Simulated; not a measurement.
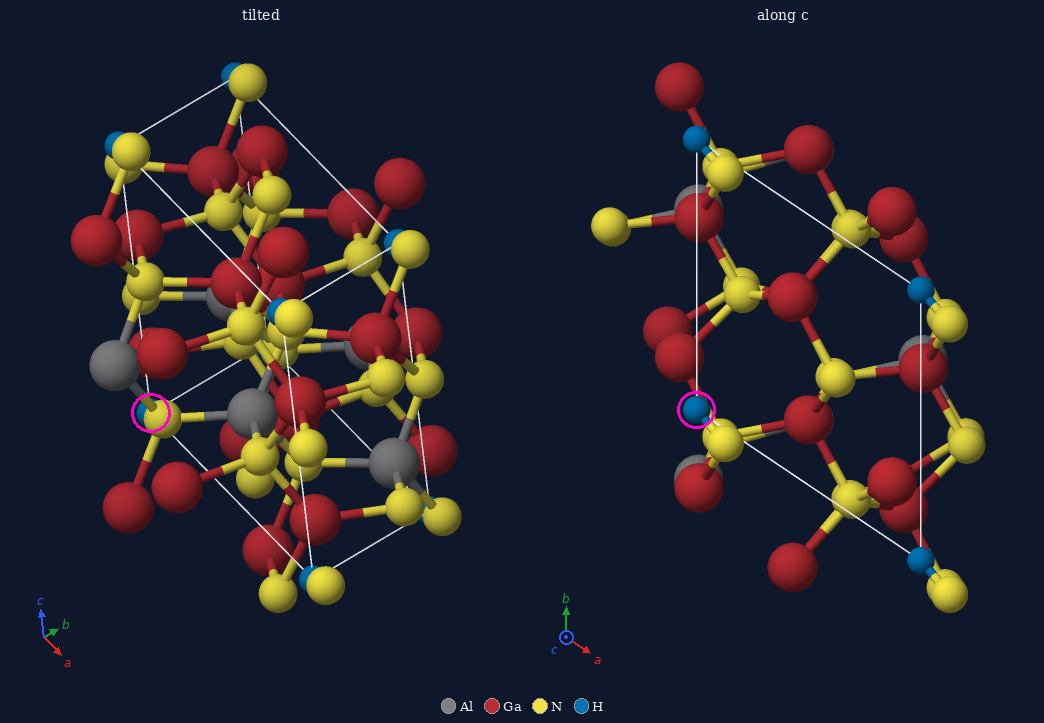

An orthographic ball-and-stick view of the structure, slightly off an axis and along the c axis. One simulation cell is framed, with atoms on its boundary repeated. Every bond is drawn to its end, so some atoms lie outside the box.

Edges and angles: a = 6.098 Å, b = 6.098 Å, c = 6.389 Å, α = 105.16°, β = 105.23°, γ = 116.80°.

The composition is Al2Ga6HN8.

Question: How is Al coordinated?

Answer: Four N in a distorted tetrahedral arrangement at about 1.9 Å.

Question: What kind of network do the bonds form?

Answer: The bonds build a three-dimensional framework.

Source of the structure: a structure listed in the Materials Project, repeated into a supercell with a point defect put in. Later steps of the study changed the cell or its atoms. It was run through an electronic-structure code as a DFT input.

Time and hardware: the PBE path search behind this (17 atoms in its input) took 6 min of wall time on 4 threads of AMD EPYC (Zen 3), with a peak memory of 1.1 GiB. The host was shared with other jobs. The program was a development build.
